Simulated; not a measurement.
```
Fe Co
1.0
     4.02358    0.00000    0.00000
     0.00000    4.02358    0.00000
     0.00000    0.00000    2.82771
Fe Co
3 1
Cartesian
  2.0118 2.0118 0.0000
  2.0118 0.0000 1.4139
  0.0000 2.0118 1.4139
  0.0000 0.0000 0.0000
```

Space group P4/mmm; a cell that goes back to a database of computed crystals (as listed there, or changed since), not necessarily the ambient phase; spin-polarised.

Computed with an electronic-structure code, DFT r2SCAN, scalar-relativistic, plane waves, PAW.

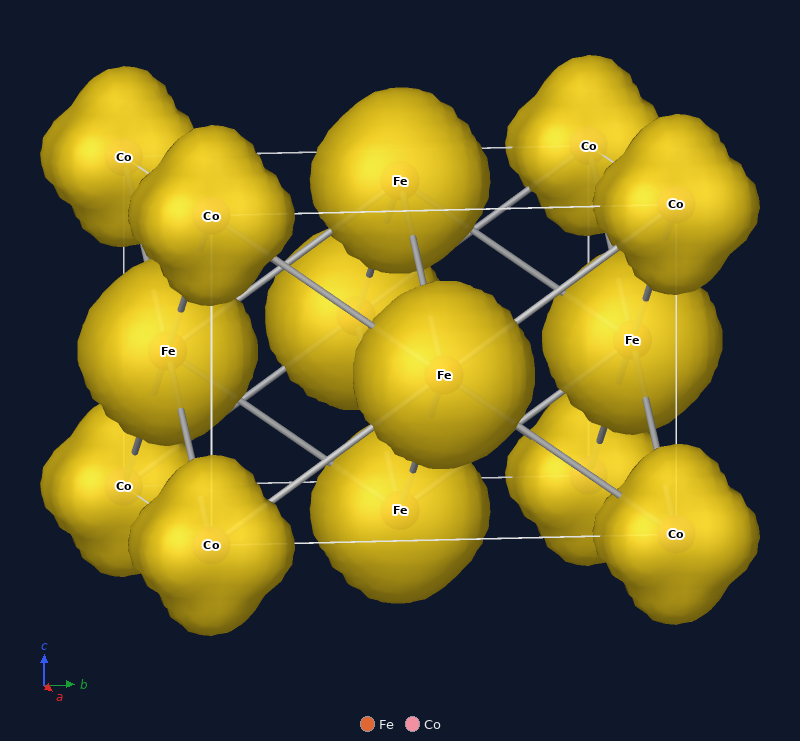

Fe3Co. Isosurface of the spin density (up minus down) at +0.3 e/Å³ (yellow), seen at an oblique angle. Sticks mark near contacts.

Core electrons are frozen (PAW), and the valence fields are smoothed inside the atomic spheres.

> Where is the spin, and how is it ordered?

The largest spin moments sit on Fe: +2.9 μB (×2) and +2.7 μB; Co: +1.9 μB in one cell of 4 atoms: parallel main moments (a ferromagnetic arrangement) in this solution. The cell of the calculation (4 atoms) carries 9.8 μB of net spin moment.

Timing: the r2SCAN single point behind this (4 atoms in its input) took 97 s (wall time) on one thread of Intel Xeon 6975P-C (Granite Rapids), with a peak memory of 1 GiB. The host was shared, so the time is rough. The program was a development build.
